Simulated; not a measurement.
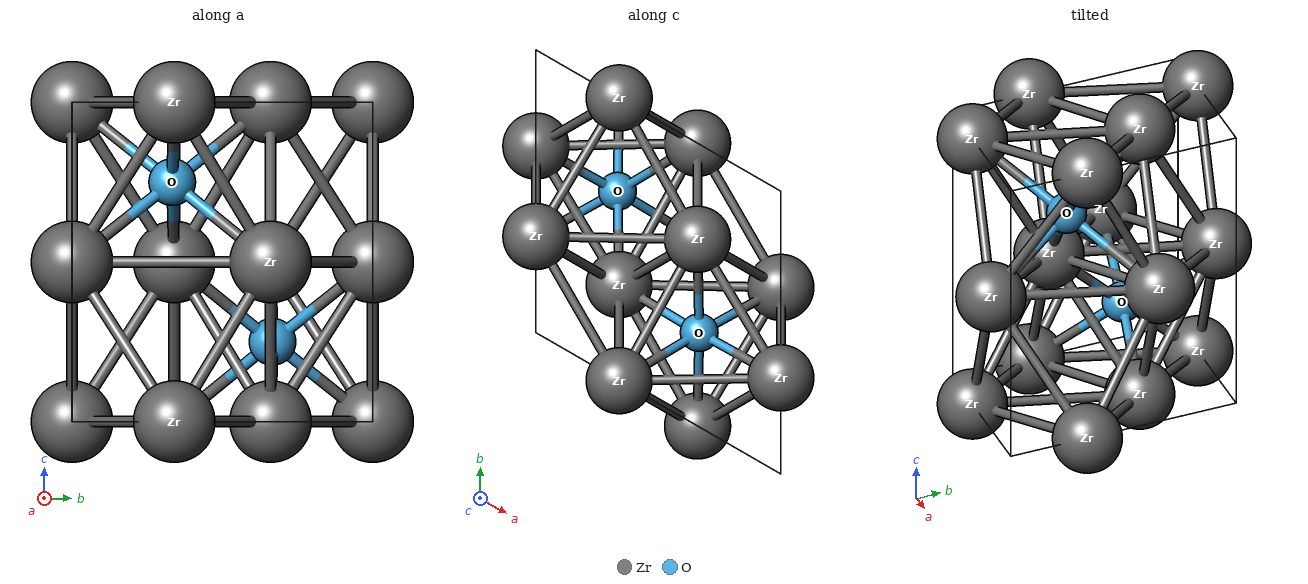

View along the a axis, along the c axis and slightly off an axis, drawn as a ball-and-stick model. The conventional unit cell is drawn as a box.

Lattice: a = 5.651 Å, b = 5.651 Å, c = 5.196 Å, α = 90.00°, β = 90.00°, γ = 120.00°.

> Find the formula by counting the atoms in the cell.

Zr₃O. The cell holds 6 Zr, 2 O, counting shared atoms by their share.

> Name the space group.

P6_322 (No. 182), with Zr on 6g and O on 2c.

Provenance: a structure listed in the Materials Project. This is the structure after a relaxation with the program, DFT r2SCAN, scalar-relativistic, plane waves, PAW.

Timing: the r2SCAN cell relaxation behind this (8 atoms in its input) took 19 min of wall time on one thread of Arm Neoverse N1, with a peak memory of 1.1 GiB. The host was shared, so the time is rough. The program was a development build.
